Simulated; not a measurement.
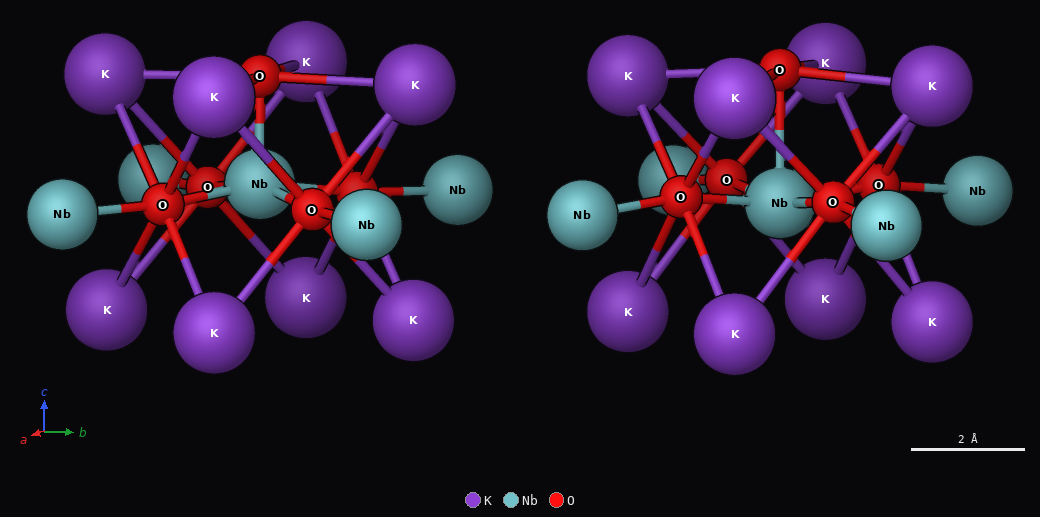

Two geometries of a defect cell of composition K8Nb8O23, drawn at one scale. One is the start of a relaxation, the other its converged end. Style: ball-and-stick. Shown: the atoms within 4.2 Å of the atom that moves most (axes of the conventional cell (2 times the calculation's cell) (origin shifted)), slightly off an axis. Lengths and directions refer to the drawn axes.

Method: DFT PBE, scalar-relativistic, plane waves, PAW. (plane-wave cutoff 420 eV; k-point mesh 2 × 2 × 2; occupations gaussian; smearing width 0.01 eV; no spin polarisation; atoms relaxed in a fixed cell; force threshold 0.025 eV/Å; at most 45 steps)

Which geometry has the lower energy?

Answer. The left one is the relaxed one. Case: O vacancy (site a), charge +0, atoms relaxed at the host's cell. A Nb atom moves most: 0.34 Å along +c. Largest moves by element: Nb 0.34 Å, O 0.14 Å, K 0.06 Å. The cell doesn't change. Some distances before and after: Nb–O 2.387 → 1.931 Å, K–Nb 3.481 → 3.690 Å, K–O 2.803 → 2.947 Å, K–Nb 3.570 → 3.432 Å. Bond angles that change, for instance: O–Nb–O 83.8° → 97.5°, K–O–Nb 85.3° → 96.4°, K–O–Nb 94.4° → 85.9°. Over 7 accepted moves (9 points after the start) the energy falls by 0.880 eV per cell of the calculation. The largest force component goes from 1.7 to 0.023 eV/Å. The line search rejected the trial steps at points 4, 6 of the run, counted from 0.

Limits of the set-up: the k-point mesh may be coarse for a cell with partly filled bands; the periodic images lie only 8.4 Å apart, so the values are limited by the cell's size.

Time and hardware: the PBE relaxation behind this (39 atoms in its input) took 88 s of wall time on 4 threads of Intel Xeon 6975P-C (Granite Rapids), with a peak memory of 2.1 GiB. The command was `dft run input.yaml --threads 4 --pin off --max-ram 6144MiB --backend cpu --events-out ev --progress --plain --runs-dir out`. The machine was shared, and the program was a development build.
